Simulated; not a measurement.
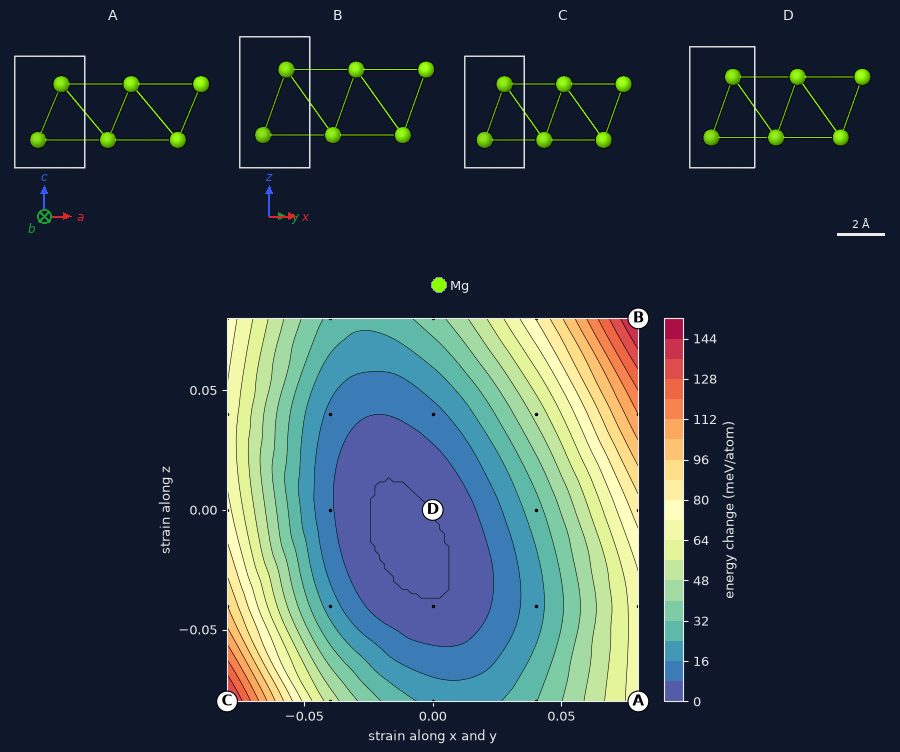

A scan of solid Mg (P6_3/mmc): the cell is strained equally along x and y and separately along z, with the atoms kept at their fractional coordinates. x, y and z are the Cartesian axes of the input. The map is interpolated between the computed points (dots). The lettered frames are marked on it. The picture is a ball-and-stick view of the cell of the calculation, repeated 3 × 3 × 1 with one cell outlined, seen along the b axis.

Level of theory: DFT PBEsol, scalar-relativistic, plane waves, PAW. (plane-wave cutoff 420 eV; k-point mesh 18 × 18 × 10; occupations gaussian; smearing width 0.15 eV; no spin polarisation). Energies (free energies at the smearing named) are counted from the cell as listed in its source, which wasn't relaxed.

Question: What does the map show?

Answer: In pairs of (strain along x and y; strain along z): the lowest computed point lies at (0.000, 0.000) (0.0 meV/atom), the highest at (0.080, 0.080) (148.3 meV/atom). The valley is tilted: raising the in-plane strain is made harder by raising the strain along z. Over the ranges scanned the energy rises more along the first axis, the in-plane strain. The pressure runs from −5.7 GPa at (0.080, 0.080) to 12.5 GPa at (−0.080, −0.080). The frames lie at A (0.080, −0.080): 68.9 meV/atom, B (0.080, 0.080): 148.3 meV/atom, C (−0.080, −0.080): 142.0 meV/atom, D (0.000, 0.000): 0.0 meV/atom.

Run times: 24 of the runs behind this (PBEsol single point; inputs of 2 atoms) needed 5.3 to 11 s of wall time each (median 6.7 s), on one thread of Arm Neoverse V1. Launch command: `dft run input.yaml --threads 1 --pin off --max-ram 2560MiB --backend cpu --events-out ev --progress --plain --runs-dir out`. The hosts were shared with other jobs. The program was a development build.
